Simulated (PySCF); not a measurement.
**What a change does: single-point calculation on BiTe**

System: BiTe (Fm-3m, 2 atoms in the cell).
Method of run A: Kohn-Sham DFT of a periodic cell in Gaussian orbitals, PBE, DZVP-MOLOPT-SR/GTH-PBE, no spin polarisation (PySCF 2.14.0).

The structure derives from an entry of the Crystallography Open Database. Its volume is 0.94 times that of the source entry. Text and figures count atoms from 1; the logs count them from 0 in places.

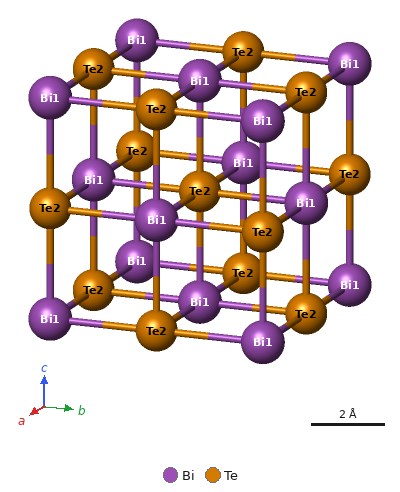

**Figure 1.** The structure as given in the input (ball-and-stick view of the cell 4 times as large as that of the calculation, set on its symmetry axes, seen slightly off an axis; atoms are numbered from 1 in the order of the input). Near neighbours in the crystal (not all of them lie inside the picture): Bi has 6 Te at 3.17 Å; Te has 6 Bi at 3.17 Å.

Input, run A:
```python
import json
import numpy as np
from pyscf.pbc import gto, scf, dft, df

cell = gto.Cell()
cell.a = '''
  0.0000000000    3.1689610617    3.1689610617
  3.1689610617    0.0000000000    3.1689610617
  3.1689610617    3.1689610617    0.0000000000'''
cell.atom = '''
Bi   0.0000000000    0.0000000000    0.0000000000
Te   3.1689610617    3.1689610617    3.1689610617'''
cell.unit = 'A'
cell.basis = {'Bi': 'DZVP-MOLOPT-SR-GTH-q5', 'Te': 'DZVP-MOLOPT-SR-GTH-q6'}
cell.pseudo = {'Bi': 'GTH-PBE-q5', 'Te': 'GTH-PBE-q6'}
cell.ke_cutoff = 50  # hartree
cell.exp_to_discard = 0.02
cell.precision = 1e-08
cell.space_group_symmetry = True
cell.symmorphic = False
cell.max_memory = 2940  # MB
cell.verbose = 4
cell.build()

res = {}
kpts = cell.make_kpts([8, 8, 8], space_group_symmetry=True, time_reversal_symmetry=True)
cell.space_group_symmetry = False  # the mesh holds the operations; no search on the supercells of the integral code
mf = dft.KRKS(cell, kpts, xc='pbe')
mf = mf.multigrid_numint()
mf = mf.smearing(sigma=0.00183747, method='fermi')  # hartree
mf.conv_tol = 1e-07
mf.max_cycle = 60

mf.kernel()
res.update(converged=bool(mf.converged), e_tot=mf.e_tot, nelec=cell.nelectron, nao=cell.nao, mesh=list(map(int, cell.mesh)), a=cell.lattice_vectors().tolist(), coords=cell.atom_coords().tolist(),
           mo_energy=[np.real(x).tolist() for x in mf.mo_energy], mo_occ=[np.real(x).tolist() for x in mf.mo_occ])
res.update(e_free=mf.e_free, e_zero=mf.e_zero)
res.update(kpts=kpts.kpts_scaled_ibz.tolist(), weights=kpts.weights_ibz.tolist())
res['parts'] = {k: float(np.real(v)) for k, v in mf.scf_summary.items() if np.isscalar(v)}
json.dump(res, open('results.json', 'w'))
if not mf.converged:
    raise SystemExit('SCF not converged')

print('levels (eV)')
for i, kp in enumerate(res['kpts'][:40]):
    print('k %7.4f %7.4f %7.4f  ' % tuple(kp), ' '.join('%.3f' % (x * 27.211386) for x in res['mo_energy'][i][:11]))

mf = mf.to_khf()  # unfold to the whole mesh
kpts = mf.kpts
# Mulliken populations
dm, s = np.asarray(mf.make_rdm1()), np.asarray(mf.get_ovlp())
sites = cell.aoslice_by_atom()[:, 2:]
tot = np.einsum('kij,kji->i', dm, s).real / len(kpts)
res['mulliken'] = [cell.atom_charge(i) - tot[a0:a1].sum() for i, (a0, a1) in enumerate(sites)]
print('Mulliken charges', np.round(res['mulliken'], 5))
res['done'] = True
json.dump(res, open('results.json', 'w'))
```

Launched with:
```bash
OMP_NUM_THREADS=2 python -u run.py > log
```

Hardware: 2 threads of Intel Xeon @ 2.50GHz (Skylake/Cascade Lake), 96 GiB of memory available, shared host.

Output, shortened to warnings, some set-up lines, iterations and results (run A):
```
k-points in IBZ                         weights
[...]
cycle= 1 E= -13.6982409091563  delta_E= -0.038  |g|= 0.104  |ddm|= 14.9
cycle= 2 E= -13.6986376095605  delta_E= -0.000397  |g|= 0.039  |ddm|= 0.917
cycle= 3 E= -13.698635182219  delta_E= 2.43e-06  |g|= 0.0365  |ddm|= 0.268
cycle= 4 E= -13.6986755948401  delta_E= -4.04e-05  |g|= 0.000251  |ddm|= 0.13
cycle= 5 E= -13.698675629808  delta_E= -3.5e-08  |g|= 3.57e-06  |ddm|= 0.000843
    sigma = 0.00183747  Optimized mu = 0.260047286138  entropy = 0.174990707474
nelec by numeric integration = 11.000000000000023
    Total E(T) = -13.6986756311146  Free energy = -13.6989971712898  E0 = -13.6988364012022
Extra cycle  E= -13.6986756311146  delta_E= -1.31e-09  |g|= 5.03e-06  |ddm|= 3.02e-05
converged SCF energy = -13.6986756311146
levels (eV)
k  0.0000  0.0000  0.0000   -6.818 -0.766 4.429 4.429 4.429 9.471 9.471 9.471 12.004 12.004 12.004
k  0.5000  0.5000  0.0000   -4.912 -2.865 0.970 2.788 2.788 9.337 11.091 11.091 12.548 16.184 19.118
k  0.5000  0.5000  0.5000   -4.707 -4.367 5.021 5.021 5.544 6.248 6.323 6.323 15.868 17.222 17.265
k  0.6250  0.6250  0.0000   -5.328 -2.666 1.911 2.976 2.976 9.604 10.743 10.743 10.811 15.824 17.939
k  0.6250  0.6250  0.6250   -5.524 -3.373 4.835 4.835 5.281 6.732 6.765 6.765 14.524 15.261 15.261
k  0.7500  0.3750  0.3750   -4.540 -3.721 1.364 3.305 3.415 9.210 9.335 11.373 11.878 15.897 17.401
k  0.7500  0.5000  0.2500   -4.317 -3.917 1.713 1.713 5.483 6.803 11.436 11.436 13.027 13.027 17.987
k  0.7500  0.7500  0.0000   -6.077 -2.079 3.486 3.486 4.140 8.034 10.082 10.082 10.385 15.055 15.375
k  0.7500  0.7500  0.2500   -4.941 -3.543 2.302 3.490 3.611 8.853 8.919 10.116 11.599 16.647 18.026
k  0.7500  0.7500  0.3750   -4.574 -4.043 2.084 3.974 4.138 7.861 8.062 10.679 13.519 14.783 16.037
k  0.7500  0.7500  0.5000   -5.324 -3.317 2.445 4.713 4.926 6.944 7.153 10.598 13.486 14.399 15.477
k  0.7500  0.7500  0.7500   -6.245 -2.183 4.595 4.595 4.930 7.678 7.725 7.725 13.087 13.496 13.496
k  0.8750  0.5000  0.3750   -4.721 -3.304 1.167 2.416 3.736 9.141 10.144 11.408 12.208 16.197 17.160
k  0.8750  0.5000  0.5000   -4.933 -3.067 1.320 2.966 3.007 9.788 10.357 10.564 11.838 16.995 17.633
k  0.8750  0.6250  0.2500   -4.599 -3.860 1.908 2.653 5.340 6.728 9.782 11.181 13.186 13.774 17.461
k  0.8750  0.6250  0.3750   -4.566 -3.752 1.704 2.367 4.658 7.646 10.545 11.257 11.896 14.742 18.239
k  0.8750  0.6250  0.5000   -5.135 -3.110 2.107 2.606 3.922 8.745 10.302 10.464 11.168 16.289 17.389
k  0.8750  0.6250  0.6250   -5.608 -2.672 3.015 3.328 3.381 9.179 9.738 9.767 10.530 16.309 17.039
k  0.8750  0.7500  0.3750   -4.526 -4.161 2.806 2.888 5.331 6.528 9.286 9.529 13.763 14.298 18.059
k  0.8750  0.7500  0.5000   -5.222 -3.382 2.740 3.398 4.978 7.040 8.597 10.049 12.297 15.951 16.425
k  0.8750  0.7500  0.6250   -5.883 -2.532 3.129 4.271 4.475 7.669 8.061 10.128 11.445 14.903 15.533
k  0.8750  0.8750  0.0000   -6.635 -1.254 4.114 4.114 5.303 7.456 9.605 9.605 11.445 12.960 12.960
k  0.8750  0.8750  0.1250   -6.299 -1.938 3.934 3.989 5.381 6.839 9.131 9.150 11.429 14.102 14.120
[...]
```

The input of run B differs as follows (lines with − go, lines with + come):
```diff
-  0.0000000000    3.1689610617    3.1689610617
-  3.1689610617    0.0000000000    3.1689610617
-  3.1689610617    3.1689610617    0.0000000000'''
+  0.0000000000    3.2564244654    3.2564244654
+  3.2564244654    0.0000000000    3.2564244654
+  3.2564244654    3.2564244654    0.0000000000'''
-Te   3.1689610617    3.1689610617    3.1689610617'''
+Te   3.2564244654    3.2564244654    3.2564244654'''
```

Predict how the results change.

With the same functional and potentials, run B lies 41.6 meV per atom lower. The volume per atom goes from 31.82 to 34.53 Å³. The number of SCF iterations is the same.

Output, shortened to warnings, some set-up lines, iterations and results (run B):
```
k-points in IBZ                         weights
[...]
cycle= 1 E= -13.7009111854923  delta_E= -0.0833  |g|= 0.14  |ddm|= 13.9
cycle= 2 E= -13.7012354642586  delta_E= -0.000324  |g|= 0.127  |ddm|= 1.13
cycle= 3 E= -13.7015027064337  delta_E= -0.000267  |g|= 0.0712  |ddm|= 0.683
cycle= 4 E= -13.7016517083391  delta_E= -0.000149  |g|= 0.000422  |ddm|= 0.257
cycle= 5 E= -13.7016517747068  delta_E= -6.64e-08  |g|= 7.47e-06  |ddm|= 0.0014
    sigma = 0.00183747  Optimized mu = 0.22339930628  entropy = 0.218684717542
nelec by numeric integration = 11.000000000000016
    Total E(T) = -13.7016517777105  Free energy = -13.7020536043184  E0 = -13.7018526910144
Extra cycle  E= -13.7016517777105  delta_E= -3e-09  |g|= 1.2e-05  |ddm|= 6.85e-05
converged SCF energy = -13.7016517777105
levels (eV)
k  0.0000  0.0000  0.0000   -7.221 -2.060 3.654 3.654 3.654 8.283 8.283 8.283 11.209 11.209 11.209
k  0.5000  0.5000  0.0000   -5.569 -3.825 0.553 2.190 2.190 8.709 9.673 9.673 10.927 14.981 17.998
k  0.5000  0.5000  0.5000   -5.333 -5.056 4.211 4.211 4.524 5.280 5.466 5.466 14.606 15.884 16.318
k  0.6250  0.6250  0.0000   -5.914 -3.647 1.384 2.360 2.360 8.965 9.368 9.385 9.385 14.654 16.658
k  0.6250  0.6250  0.6250   -6.061 -4.188 4.041 4.041 4.302 5.719 5.867 5.867 13.451 14.307 14.307
k  0.7500  0.3750  0.3750   -5.233 -4.523 0.913 2.665 2.707 8.031 8.085 10.385 10.571 14.795 16.394
k  0.7500  0.5000  0.2500   -5.031 -4.708 1.230 1.230 4.557 5.823 10.069 10.069 12.047 12.047 16.566
k  0.7500  0.7500  0.0000   -6.559 -3.134 2.819 2.819 3.396 6.859 8.823 8.823 9.706 13.950 14.361
k  0.7500  0.7500  0.2500   -5.566 -4.360 1.740 2.832 2.883 7.728 7.728 8.787 10.801 15.444 16.999
k  0.7500  0.7500  0.3750   -5.234 -4.797 1.559 3.277 3.344 6.820 6.901 9.341 12.592 13.743 15.097
k  0.7500  0.7500  0.5000   -5.890 -4.166 1.893 3.949 4.051 5.988 6.061 9.305 12.519 13.535 14.322
k  0.7500  0.7500  0.7500   -6.703 -3.186 3.816 3.816 4.009 6.606 6.742 6.742 12.171 12.622 12.622
k  0.8750  0.5000  0.3750   -5.398 -4.181 0.734 1.861 3.014 7.932 9.337 10.080 10.655 15.117 15.850
k  0.8750  0.5000  0.5000   -5.579 -3.981 0.863 2.353 2.369 8.909 9.051 9.422 10.309 15.700 16.431
k  0.8750  0.6250  0.2500   -5.264 -4.647 1.407 2.057 4.440 5.761 8.497 9.823 12.243 12.829 16.290
k  0.8750  0.6250  0.3750   -5.248 -4.552 1.213 1.812 3.834 6.583 9.262 9.829 11.019 13.743 16.809
k  0.8750  0.6250  0.5000   -5.740 -4.007 1.563 2.034 3.181 7.597 9.079 9.312 10.072 15.101 16.113
k  0.8750  0.6250  0.6250   -6.148 -3.630 2.379 2.680 2.704 7.909 8.529 8.552 9.786 15.102 15.836
k  0.8750  0.7500  0.3750   -5.190 -4.894 2.202 2.264 4.430 5.597 8.083 8.280 12.840 13.307 16.987
k  0.8750  0.7500  0.5000   -5.804 -4.220 2.150 2.725 4.117 6.063 7.411 8.802 11.452 14.813 15.350
k  0.8750  0.7500  0.6250   -6.384 -3.499 2.505 3.524 3.665 6.550 7.004 8.904 10.643 13.938 14.361
k  0.8750  0.8750  0.0000   -7.054 -2.443 3.378 3.378 4.394 6.463 8.406 8.406 10.696 12.090 12.090
k  0.8750  0.8750  0.1250   -6.754 -2.997 3.222 3.251 4.490 5.841 7.976 8.016 10.671 13.161 13.189
[...]
```

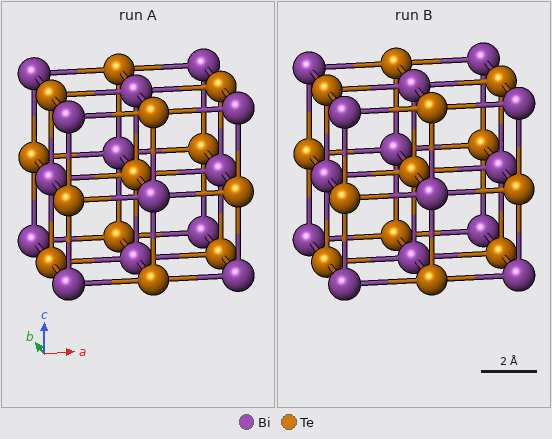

**Figure 2.** The two input geometries at one scale (ball-and-stick view of the cell 4 times as large as that of the calculation, set on its symmetry axes, seen slightly off an axis). The atoms keep their places relative to the cell (all moves are under 0.005 Å). The drawn cell changes as follows: a = b = c 6.338 → 6.513 Å (+2.8 %); the volume changes by +8.5 %. Among the contacts that change: Bi–Te 3.169 → 3.256 Å.

The two runs side by side:

```tsv
quantity	run A	run B
outcome	converged	converged
free energy per atom (eV)	−186.3844	−186.4259
energy per atom, smearing taken to zero (eV)	−186.3822	−186.4232
gap on the mesh (eV)	0.00	0.00
volume per atom (Å³)	31.82	34.53
SCF iterations	5	5
irreducible k-points	29	29
basis functions	26	26
wall time (shared host)	86 s	83 s
```

For both runs: Spin–orbit coupling is left out, which matters for Bi.
